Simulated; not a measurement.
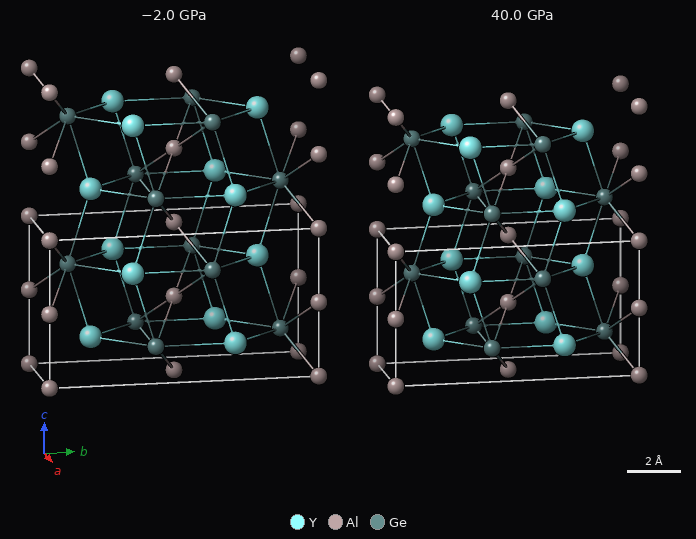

A crystal of YAlGe (set up in Cmcm), relaxed (cell and atoms) at several target pressures. The picture shows the first and the last member. The picture is a ball-and-stick view of the conventional cell (2 times the calculation's cell), repeated 1 × 1 × 2 with one cell outlined, seen slightly off an axis. Lengths and directions refer to the drawn axes.

Computed with an electronic-structure code: DFT PBEsol, scalar-relativistic, plane waves, PAW. Settings: plane-wave cutoff 420 eV; k-point mesh 10 × 10 × 6 at −2.0 to 10.0, 10 × 10 × 8 at 20.0 and 40.0 GPa; occupations gaussian; smearing width 0.1 eV; no spin polarisation; cell and atoms relaxed; force threshold 0.008 eV/Å.

```json
{"pressure (GPa)": "−2.0", "volume (Å³/atom)": "20.292", "a (Å)": "4.054", "b (Å)": "10.406", "c (Å)": "5.772"}
{"pressure (GPa)": "0.0", "volume (Å³/atom)": "19.814", "a (Å)": "4.024", "b (Å)": "10.321", "c (Å)": "5.726"}
{"pressure (GPa)": "2.0", "volume (Å³/atom)": "19.390", "a (Å)": "3.996", "b (Å)": "10.243", "c (Å)": "5.685"}
{"pressure (GPa)": "5.0", "volume (Å³/atom)": "18.832", "a (Å)": "3.958", "b (Å)": "10.138", "c (Å)": "5.631"}
{"pressure (GPa)": "10.0", "volume (Å³/atom)": "18.055", "a (Å)": "3.906", "b (Å)": "9.988", "c (Å)": "5.553"}
{"pressure (GPa)": "20.0", "volume (Å³/atom)": "?", "a (Å)": "?", "b (Å)": "?", "c (Å)": "?"}
{"pressure (GPa)": "40.0", "volume (Å³/atom)": "15.250", "a (Å)": "3.709", "b (Å)": "9.405", "c (Å)": "5.247"}
```

> Estimate the missing row from the others, and compare with the calculation.

Murnaghan's form V = V₀(1 + B′P/B₀)^(−1/B′), with V₀ = 19.814 Å³ from the row at zero pressure, fits the other rows with B₀ = 89.3 GPa and B′ = 3.80 (largest miss 0.009 Å³). At 20.0 GPa it gives 19.814 × (1 + 3.80 × 20.0/89.3)^(−1/3.80) = 16.850 Å³ per atom. The calculation gives 16.863 Å³/atom (a = 3.825 Å, b = 9.751 Å, c = 5.426 Å). The estimate is 0.013 Å³/atom too low. From the first member to the last: Y–Y 3.738 → 3.383 Å, Ge–Y 2.939 → 2.655 Å, Ge–Y 3.075 → 2.802 Å.

The whole series:

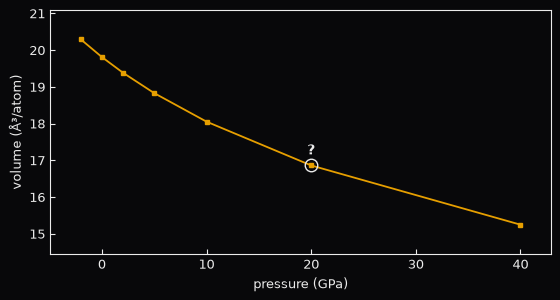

Whether another phase lies lower wasn't checked.

Timing: 7 of the runs behind this (inputs of 6 atoms) needed 50 s to 3.1 min of wall time each (median 56 s), on one thread of Arm Neoverse V1 or Intel Xeon 6975P-C (Granite Rapids). For example: PBEsol cell relaxation, 3.1 min. Launch command: `dft run input.yaml --threads 1 --pin off --max-ram 2560MiB --backend cpu --events-out ev --progress --plain --runs-dir out`. The hosts were shared, so the times are rough. The program was a development build.
